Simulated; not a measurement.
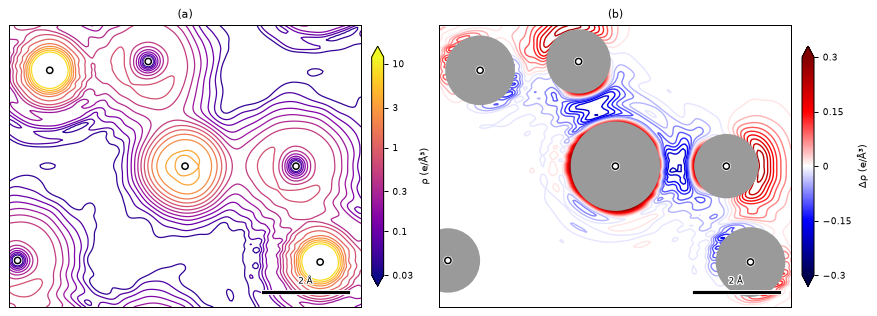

A point defect in GaP, in a 54-site supercell (relaxed): (a) valence pseudo-density and (b) its difference from the perfect crystal, on a plane through the defect site (centre) and two of its neighbours; periodic copies of the defect may show near the edges. Circles mark nuclei; grey discs cover the cores in (b).

Host space group F-43m; k mesh 1×1×1 (Γ alone, too coarse to place levels well against the band edges), Gaussian smearing of 0.05 eV; spin-polarised. The defect started at one place with small seeded moments; other sites and spin states weren't tried.

All numbers below come from DFT PBE, scalar-relativistic, plane waves, PAW.

### Which defect is it: a gallium vacancy, Y on a gallium site or a phosphorus vacancy?

Y on a gallium site: the site holds an atom whose density differs from that of its host twins. Counted by group, the number of valence electrons is unchanged (the map also holds the semicore shells that the PAW files keep).

Run times: 75 s (neutral defect) and 2 s (perfect supercell), on 8 threads of Intel(R) Xeon(R) 6975P-C (Granite Rapids) (shared host).
